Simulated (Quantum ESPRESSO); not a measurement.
# AlN: 7 runs along one coordinate

System: AlN (P6₃mc, 4 atoms in the cell).
Method: Kohn-Sham DFT of a periodic cell, r2SCAN, SG15 PBE 1.2, no spin polarisation (Quantum ESPRESSO 7.5).

The 7 runs differ only in the geometry, by an even scaling of the cell at fixed fractional positions. The structure derives from an entry of the Crystallography Open Database.

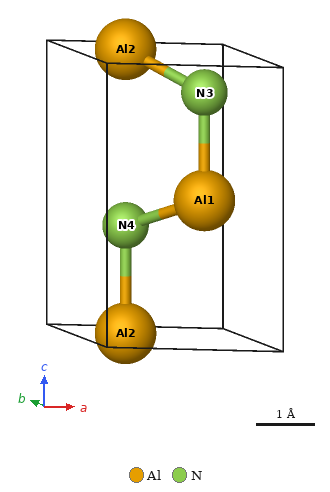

Figure 1. The structure of run 4 (ball-and-stick view of the cell of the calculation, seen slightly off an axis; atoms are numbered from 1 in the order of the input). An atom can appear more than once, as a periodic image.

### Input of run 4
```
&CONTROL
  calculation = 'scf'
  prefix = 'pwscf'
  outdir = './tmp'
  pseudo_dir = './pseudo'
  tstress = .true.
  disk_io = 'nowf'
/
&SYSTEM
  ibrav = 0
  nat = 4
  ntyp = 2
  ecutwfc = 88
  nbnd = 24
  input_dft = 'r2scan'
  occupations = 'smearing'
  smearing = 'fd'
  degauss = 0.00367493
  nosym = .true.
  nr1 = 36
  nr2 = 36
  nr3 = 60
/
&ELECTRONS
  conv_thr = 1d-08
  electron_maxstep = 120
  mixing_beta = 0.5
/
ATOMIC_SPECIES
Al    26.9815 Al_ONCV_PBE-1.2.upf
N     14.0070 N_ONCV_PBE-1.2.upf
CELL_PARAMETERS angstrom
   3.1130000000    0.0000000000    0.0000000000
  -1.5565000000    2.6959370820    0.0000000000
   0.0000000000    0.0000000000    4.9810000000
ATOMIC_POSITIONS crystal
Al     0.6666666667    0.3333333333    0.5000000000
Al     0.3333333333    0.6666666667    0.0000000000
N      0.6666666667    0.3333333333    0.8800000000
N      0.3333333333    0.6666666667    0.3800000000
K_POINTS automatic
6 6 3 0 0 0
```

Command:
```bash
OMP_NUM_THREADS=1 mpirun -n 4 pw.x -nk 2 -in pw.in > pw.out
```

Run 3 differs from it as follows:
```diff
-   3.1130000000    0.0000000000    0.0000000000
-  -1.5565000000    2.6959370820    0.0000000000
-   0.0000000000    0.0000000000    4.9810000000
+   3.0921067530    0.0000000000    0.0000000000
+  -1.5460533765    2.6778429994    0.0000000000
+   0.0000000000    0.0000000000    4.9475694625
```

### Results, with one run withheld

| run | volume per atom (Å³) | free energy per atom, from the lowest run given (meV) | pressure (GPa) | gap on the mesh (eV) |
| --- | --- | --- | --- | --- |
| 1 | 9.824 | 27.99 | 14.77 | 5.28 |
| 2 | 10.033 | 12.22 | 9.42 | 5.08 |
| 3 | 10.242 | ? | ? | ? |
| 4 | 10.451 | 0.00 | 0.17 | 4.71 |
| 5 | 10.660 | 2.37 | −3.81 | 4.53 |
| 6 | 10.869 | 9.70 | −7.43 | 4.35 |
| 7 | 11.078 | 21.54 | −10.72 | 4.18 |

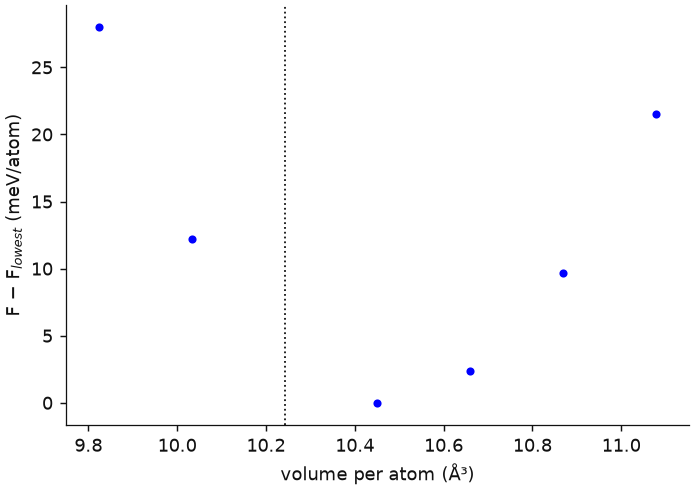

Figure 2. Free energy per atom of the runs given; the dotted line marks run 3.

Fit the runs given and predict run 3.

A cubic polynomial in V^(−2/3) (the Birch–Murnaghan form), fitted to the 6 runs given, misses them by under 0.01 meV per atom. With x = V^(−2/3) − 0.20894 Å⁻², it reads F = −0.0024599 − 83.442 x + 3.5063e+05 x² − 1.1976e+05 x³ (meV per atom). At run 3 it gives 3.10 meV per atom, and the run itself gives 3.10. The slope of the fit gives a pressure −dF/dV of 4.61 GPa there, and the run prints 4.57 GPa. The fit has its minimum at 10.462 Å³ per atom, where V d²F/dV² gives 209 GPa. Cell shape and fractional positions are held, so this is the stiffness under even scaling; the relaxed bulk modulus wasn't computed. The gap on the mesh goes, without turning, from 5.28 eV in run 1 to 4.18 eV in run 7; run 3 has 4.89 eV. These are gaps of this functional on this mesh, which can miss the band edges; they aren't the measured gap.

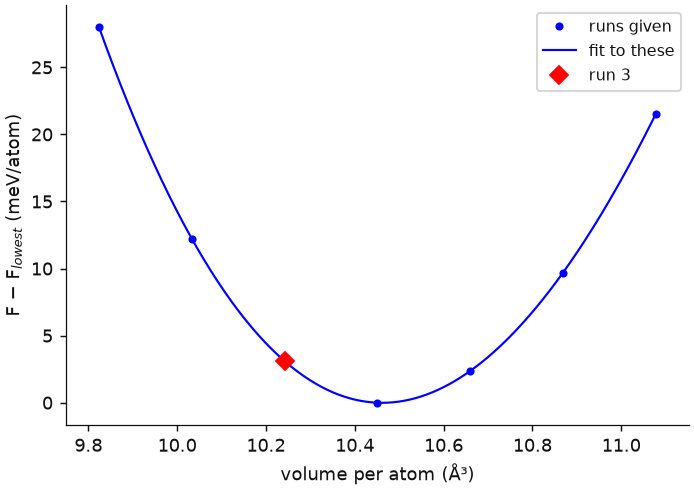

Figure 3. The fit and the withheld run.

### Some lines of the output (run 3)
```
[...]
     total energy              =    -316.93704261 Ry
     total energy              =    -317.22205648 Ry
     total energy              =    -317.23878136 Ry
     total energy              =    -317.24198057 Ry
     total energy              =    -317.24209786 Ry
     total energy              =    -317.24210820 Ry
     total energy              =    -317.24210842 Ry
     total energy              =    -317.24210851 Ry
     total energy              =    -317.24210853 Ry
     the Fermi energy is    11.5760 ev
!    total energy              =    -317.24210853 Ry
     The total energy is F=E-TS. E is the sum of the following terms:
     Computing stress (Cartesian axis) and pressure
          total   stress  (Ry/bohr**3)                   (kbar)     P=       45.72
```

Notes: Further notes kept with the run: potentials made for another functional. Points of doubt noted for this run: coarse mesh; potentials made for another functional.

Timing: 7 timed runs behind this (r2SCAN single point; inputs of 4 atoms) took 67 to 80 s of wall time each (median 68 s), on 4 MPI ranks of Arm Neoverse V2. The hosts were shared with other jobs, which can slow a run.
